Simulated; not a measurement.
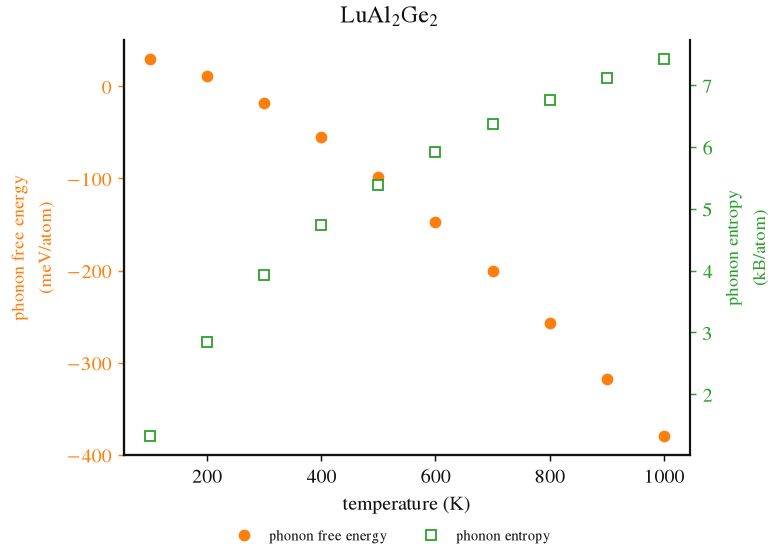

Phonon free energy and phonon entropy against temperature for LuAl₂Ge₂, space group P-3m1 (No. 164).

The phonon free energy falls from 30 meV/atom at temperature 100 K to −380 meV/atom at 1000 K. The phonon entropy rises from 1.319 kB/atom at temperature 100 K to 7.429 kB/atom at 1000 K. The zero point phonon energy is 34.2 meV/atom.

Calculation: plane-wave density functional theory, PAW datasets, Gaussian smearing 0.15 eV: harmonic lattice thermodynamics at fixed volume from displacements in the supercell given; kB is Boltzmann's constant. Level: PBEsol, no spin polarisation.

- PAW set: soft_2
- wave cutoff: 420 eV
- k mesh of unit cell: 10×10×6
- supercell: (2, 2, 1)

Cell as given: a = 4.226 Å, b = 4.226 Å, c = 6.367 Å, α = 90.00°, β = 90.00°, γ = 120.00°; 5 atoms.

Note: a metal or a gap under 0.1 eV, low and unstable modes depend on mesh and smearing.

Time and hardware: the PBEsol phonon run behind this needed 11 min (wall time) on 4 threads of Arm Neoverse V1, with a peak memory of 2.9 GiB. The host was shared, so the time is rough. The program was a development build.
